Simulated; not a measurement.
# A series of single points on TiSi

System: TiSi (Amm2, 2 atoms in the cell).
Method: DFT PBEsol, scalar-relativistic, plane waves, PAW, no spin polarisation.

The 5 runs differ only in the geometry, by a strain of the cell at fixed fractional positions. Against run 3, the strain is εxx = η and εyy = η. The structure derives from a Materials Project entry.

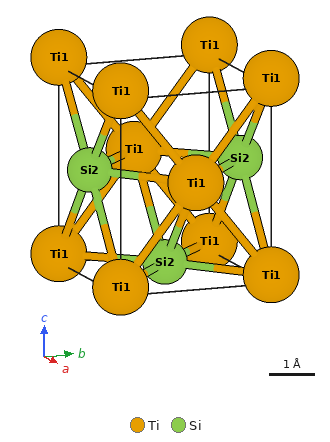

Figure 1. The structure of run 3 (ball-and-stick view of the cell 2 times as large as that of the calculation, set on its symmetry axes, seen slightly off an axis; atoms are numbered from 1 in the order of the input). An atom can appear more than once, as a periodic image.

## Input of run 3
```yaml
crystal:
  lattice:
    - [3.798949, 0.0, 0.0]
    - [0.0, 1.806697, 2.24645505]
    - [0.0, -1.806697, 2.24645505]
  atoms:
    - { symbol: Ti, position: [0.0, 0.044836, 0.044836] }
    - { symbol: Si, position: [0.5, 0.556664, 0.556664] }
basis:
  ecutwfc: 420
kpoints:
  mp_grid: { grid: [12, 18, 18] }
hamiltonian:
  xc: pbesol
scf:
  occupations: { method: gaussian, width: 0.15 }
output:
  forces: true
  stress: true
  eigenvalues: true
```

Command:
```bash
dft run input.yaml --threads 1 --pin off --max-ram 2560MiB --backend cpu --events-out ev --progress --plain --runs-dir out
```

Lattice vectors (Å) and fractional positions of run 3:
```
   3.798949    0.000000    0.000000
   0.000000    1.806697    2.246455
   0.000000   -1.806697    2.246455
Ti  0.000000  0.044836  0.044836
Si  0.500000  0.556664  0.556664
```

Run 4 differs from it as follows:
```diff
-    - [3.798949, 0.0, 0.0]
-    - [0.0, 1.806697, 2.24645505]
-    - [0.0, -1.806697, 2.24645505]
+    - [3.893922725, 0.0, 0.0]
+    - [0.0, 1.851864425, 2.24645505]
+    - [0.0, -1.851864425, 2.24645505]
```

## Results, with one run withheld

```csv
run,strain parameter η (%),"free energy per atom, from the lowest run given (meV)",pressure (GPa)
1,−5.0000,31.62,7.63
2,−2.5000,0.00,−1.56
3,0.0000,16.19,−8.67
4,2.5000,?,?
5,5.0000,154.45,−18.07
```

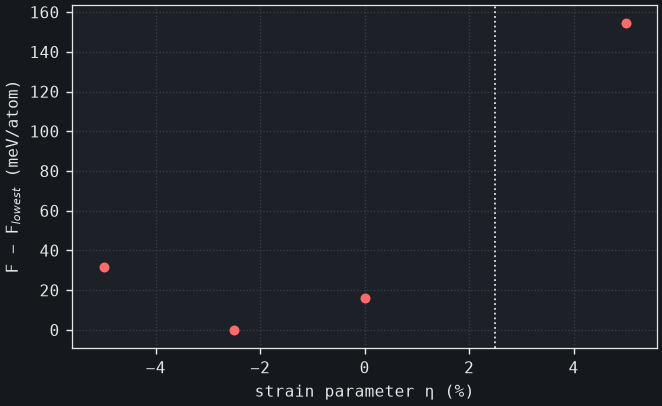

Figure 2. Free energy per atom of the runs given; the dotted line marks run 4.

Fit the runs given and predict run 4.

A quadratic polynomial in the coordinate, fitted to the 4 runs given, misses them by at most 2.73 meV per atom. With x = η + 0.6250, it reads F = 7.607 + 8.492 x + 3.1421 x² (meV per atom). At run 4 it gives 64.83 meV per atom, and the run itself gives 70.42. The fit has its minimum at η = −1.9763 %.

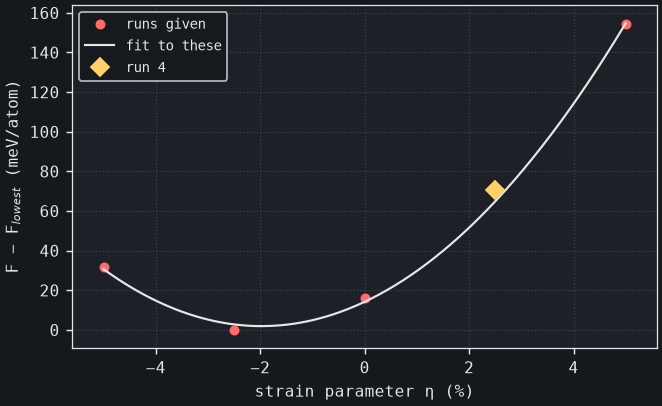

Figure 3. The fit and the withheld run.

## Output, shortened to warnings, some set-up lines, iterations and results (run 4)
```
Basis set: ecut = 420 eV, 621 PW (Γ), exchange–correlation on 54×40×40 points (8 copies of the dense FFT grid, shifted against one another)
Symmetry: 4 space group operations
k-points: 637 of 3888 (time reversal used)
Initial density: superposition of atomic densities (neutral atoms: chi_scale 0, normalization atom), corrected by the library's trained network
[...]
SCF iter   1: F=—  HF=-3096.440099 eV  |F-HF|=—  |Δ(HF+E_count)|=         —  Δρ=7.17e-3  dr2=1.61e-2  ethr=1.77e-3  ⟨swp⟩=5.0  Hψ=40840  notcnv=0
SCF iter   2: F=—  HF=-3096.437141 eV  |F-HF|=—  |Δ(HF+E_count)|=   2.96e-3  Δρ=3.67e-3  dr2=4.76e-3  ethr=1.01e-4  ⟨swp⟩=1.0  Hψ=12740  notcnv=0
SCF iter   3: F=—  HF=-3096.436225 eV  |F-HF|=—  |Δ(HF+E_count)|=   9.16e-4  Δρ=2.52e-4  dr2=2.83e-5  ethr=2.97e-5  ⟨swp⟩=2.2  Hψ=9743  notcnv=0
SCF iter   4: F=—  HF=-3096.436174 eV  |F-HF|=—  |Δ(HF+E_count)|=   5.09e-5  Δρ=9.53e-5  dr2=4.26e-6  ethr=1.77e-7  ⟨swp⟩=2.7  Hψ=12546  notcnv=0
SCF iter   5: F=-3096.436173 eV  HF=-3096.436173 eV  |F-HF|=1.03e-8  |Δ(HF+E_count)|=   1.40e-6  Δρ=1.46e-5  dr2=4.47e-8  ethr=2.66e-8  ⟨swp⟩=2.1  Hψ=10525  notcnv=0
SCF iter   6: F=-3096.436173 eV  HF=-3096.436173 eV  |F-HF|=4.34e-10  |Δ(HF+E_count)|=   2.12e-8  Δρ=1.86e-6  dr2=9.98e-10  ethr=2.79e-10  ⟨swp⟩=2.0  Hψ=24694  notcnv=0
SCF 1 converged in 6 iterations: F = -3096.436173 eV  dr2 = 9.98e-10
SCF converged after 6 iterations
Free energy (F): -3096.436173 eV
Harris-Foulkes:  -3096.436173 eV  (|F-HF|=4.34e-10)
Internal energy: -3096.420930 eV  (E = F + TS)
E sigma→0 (E₀):  -3096.428551 eV
Entropy (-TS):   -0.015243 eV (-7.621 meV/atom)
Fermi energy:    11.667893 eV
--- Per-component energies (eV) ---
  E_band       = -153.421945
  E_kinetic    = 311.611066
  E_local      = -1009.957603  (includes V_loc(G=0)·N_el)
  E_nonlocal   = 34.774433
  E_hartree    = 425.819244
  E_xc         = -151.669844
  E_vxc        = -168.723993  (∫ρ·V_xc dr)
  E_paw        = -1521.173176  (= ΣΔE_a)
  E_vpaw       = -172.764300  (= ΣTr[D̂ρ^β])
  E_aug_tail   = 0.000122  (compensation charges beyond the density's cutoff)
  E_ewald      = -1185.996118
  E_core_change = 0.170945  (= ΣΔE_core)
  E_smearing   = -0.015243  (= −TS)
  E_closure    = 0.000000  (closes the sum)
  Σ components = -3096.436173   (vs F -3096.436173, Δ=0.00e0)
--- Forces (eV/Å), atoms counted from 1 ---
  atom   1  Ti     0.00000000     0.00000000     0.00733852
  atom   2  Si     0.00000000     0.00000000    -0.00733732
  max |Σ_I F_I| component: 1.20e-6 eV/Å
--- Stress (GPa, compression-positive) ---
      -14.816757       0.000000       0.000000
        0.000000     -13.717991       0.000000
        0.000000       0.000000     -13.655887
  P = ⅓ Tr σ = -14.0635 GPa (-140.635 kbar)
```

Timing: 5 timed runs behind this (PBEsol single point; inputs of 2 atoms) took 22 to 33 s of wall time each (median 23 s), on one thread of Arm Neoverse V1. The hosts were shared with other jobs. The program was a development build.
